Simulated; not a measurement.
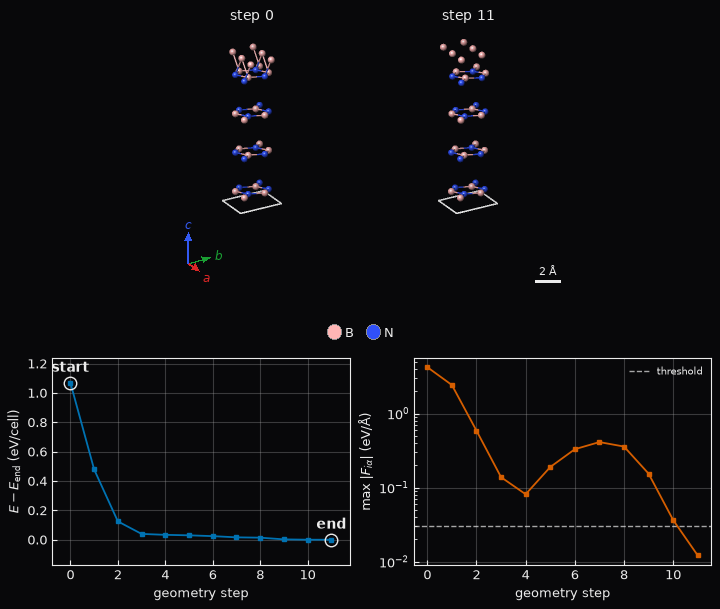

First and last geometry of a constrained relaxation of a slab of composition B$_{5}$N$_{4}$ (cut from the P6_3/mmc phase), with the history of the run. A ball-and-stick model of the 2 × 2 repeat of the cell, outlined in the plane, without the vacuum, seen slightly off an axis.

Case: B put at a bridge N-B site. The slab is the (0 0 1) face of BN with B on it. 4 atoms are held fixed.

Method: DFT PBE+D3(BJ), scalar-relativistic, plane waves, PAW. Set-up: plane-wave cutoff 420 eV; k-point mesh 12 × 12 × 1; occupations gaussian; smearing width 0.05 eV; collinear spin; dipole correction; atoms relaxed in a fixed cell; force threshold 0.03 eV/Å; at most 70 steps.

Question: Did the run converge, and what did it change?

Answer: It converged. After 11 geometry steps the energy has fallen by 1.069 eV per cell of the calculation. The largest force component goes from 4.2 to 0.012 eV/Å. The atom that moves furthest is a B atom (0.68 Å at 63° to the normal (+c side)). Largest moves by element: B 0.68 Å, N 0.17 Å. The lattice vectors keep their values. Among the contacts that change: B–B 1.683 → 2.357 Å, B–N 1.683 → 1.947 Å. Near contacts open, among them: B–B (1.68 → 2.36 Å). The program noted that the starting moments weren't kept. The run took 7.1 min on 2 threads of Arm Neoverse V2, with other jobs on the host, peak memory 0.59 GiB.

```
step  E − E(0), meV/atom  largest force component, eV/Å
   0                0.00                         4.2217
   1              -65.59                         2.4236
   2             -104.89                         0.5870
   3             -114.36                         0.1382
   4             -115.07                         0.0813
   5             -115.43                         0.1894
   6             -116.05                         0.3296
   7             -116.96                         0.4117
   8             -117.20                         0.3582
   9             -118.49                         0.1546
  10             -118.75                         0.0365
  11             -118.77                         0.0122
```

Limits of the set-up: the periodic images lie only 2.5 Å apart, so the values are limited by the cell's size.
